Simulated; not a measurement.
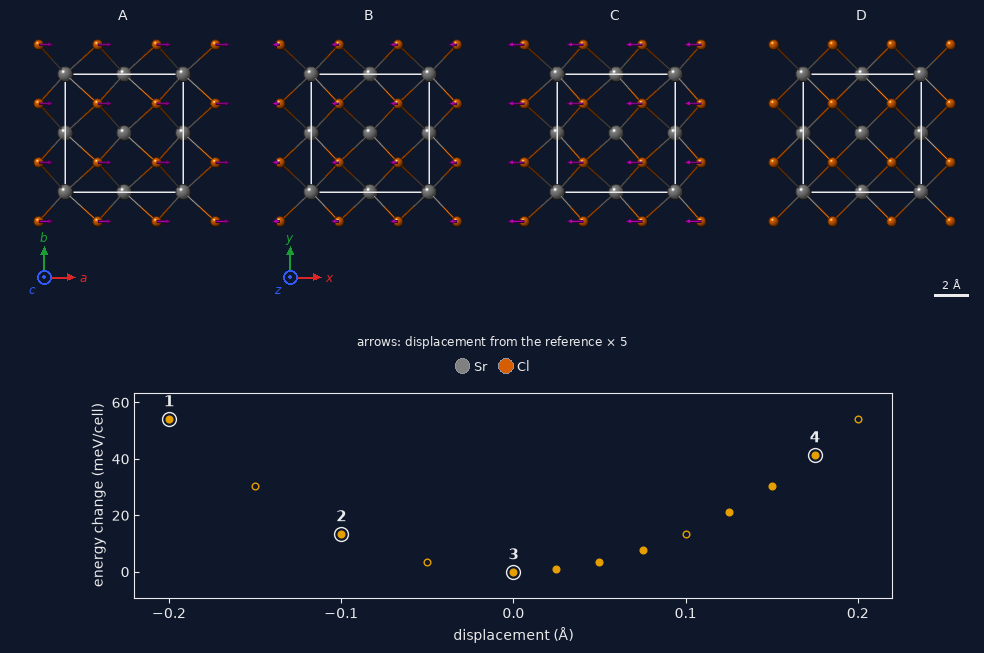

A scan of crystalline SrCl$_{2}$ (Fm-3m): the whole Cl sublattice is shifted rigidly, along Cartesian [1 0 0], all else fixed. The frames are shuffled; the numbered points of the plot belong to them. Hollow markers are points alike by symmetry, not computed again. A ball-and-stick model of the conventional cell (4 times the calculation's cell), seen along the c axis. Purple arrows: displacements from the reference. Lengths and directions refer to the drawn axes.

Computed with DFT PBE, scalar-relativistic, plane waves, PAW. (plane-wave cutoff 420 eV; k-point mesh 6 × 6 × 6; occupations gaussian; smearing width 0.05 eV; no spin polarisation). Energies (free energies at the smearing named) are counted from the cell as listed in its source, which wasn't relaxed.

**Match the frames to the points.**

Point 1 is frame C (the displacement −0.20 Å, 54.2 meV/cell); 2 is frame B (the displacement −0.10 Å, 13.5 meV/cell); 3 is frame D (the displacement 0.00 Å, 0.0 meV/cell); 4 is frame A (the displacement 0.175 Å, 41.5 meV/cell). Of the computed points the lowest is at the displacement 0.00 Å, 0.0 meV/cell. The end points stand at 54.2 meV/cell (−0.20 Å) and 54.2 meV/cell (0.20 Å). The curvature at zero is about 2.7 eV/Å² per cell. The well is symmetric. At the highest point the shortest interatomic distance is 2.91 Å, against 3.02 Å in the reference. The distortion takes the space group from Fm-3m to I4mm.

Cost: 9 of the runs behind this (PBE single point; inputs of 3 atoms) took 1.1 to 5.1 s of wall time each (median 4.7 s), on one thread of Intel Xeon 6975P-C (Granite Rapids), where recorded. Launch command of the longest: `dft run input.yaml --threads 1 --pin off --max-ram 1228MiB --backend cpu --events-out ev --progress --plain --runs-dir out`. Some hosts were shared, so the times are rough. The program was a development build.
